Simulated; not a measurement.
System: ZnIn2O4, space group Fd-3m, 14 atoms in the cell.

```yaml
crystal:
  lattice:
    - [0.00000, 4.46253, 4.46253]
    - [4.46253, 0.00000, 4.46253]
    - [4.46253, 4.46253, 0.00000]
  atoms:
    - { symbol: Zn, position: [0.25000, 0.25000, 0.25000] }
    - { symbol: Zn, position: [0.00000, 0.00000, 0.00000] }
    - { symbol: In, position: [0.62500, 0.62500, 0.12500] }
    - { symbol: In, position: [0.62500, 0.12500, 0.62500] }
    - { symbol: In, position: [0.12500, 0.62500, 0.62500] }
    - { symbol: In, position: [0.62500, 0.62500, 0.62500] }
    - { symbol: O, position: [0.38097, 0.38097, 0.38097] }
    - { symbol: O, position: [0.85708, 0.38097, 0.38097] }
    - { symbol: O, position: [0.38097, 0.85708, 0.38097] }
    - { symbol: O, position: [0.38097, 0.38097, 0.85708] }
    - { symbol: O, position: [0.86903, 0.86903, 0.39292] }
    - { symbol: O, position: [0.86903, 0.39292, 0.86903] }
    - { symbol: O, position: [0.86903, 0.86903, 0.86903] }
    - { symbol: O, position: [0.39292, 0.86903, 0.86903] }
```

Method: DFT r2SCAN, scalar-relativistic, plane waves, PAW, no spin polarisation, 6×6×6 k mesh, 500 eV cutoff, Gaussian smearing of 0.02 eV.

What does the calculation give for the electronic structure? The path is Γ–X–U|K–Γ–L–W–X.

The bands leave a gap. The gap along this path is 1.92 eV, from the valence-band top at L to the conduction-band bottom at Γ; the smallest direct gap, at Γ, is only slightly larger at 1.94 eV. Two bands meet at the valence-band top at L: it is doubly degenerate (spin aside). The top valence band spans 0.2 eV and the lowest conduction band 3.9 eV; the flat valence band points to heavy, poorly mobile holes. The direct gaps are 4.62 eV at L, 5.62 eV at X and 1.94 eV at Γ.

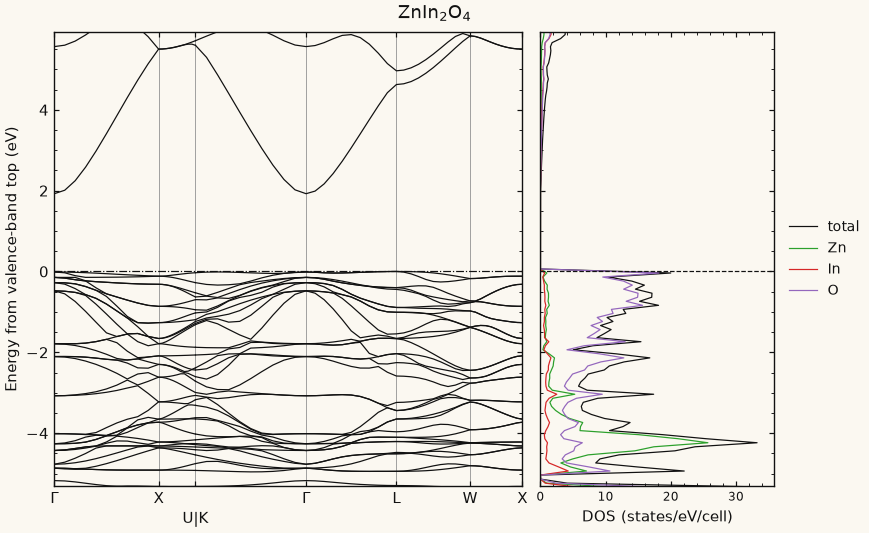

Band structure and density of states. Energies are counted from the top of the valence band. The partial curves are projected on Löwdin-orthogonalised atomic shells.

Time and hardware: the r2SCAN single point behind this (14 atoms in its input) needed 70 s on 4 threads of Intel Xeon at 2.5 GHz (Skylake/Cascade Lake), with a peak memory of 1.6 GiB. The command was `dft run input.yaml --threads 4 --pin off --max-ram 10240MiB --backend cpu --events-out ev --progress --plain --runs-dir out`. The host was shared, so the time is rough. The program was a development build.
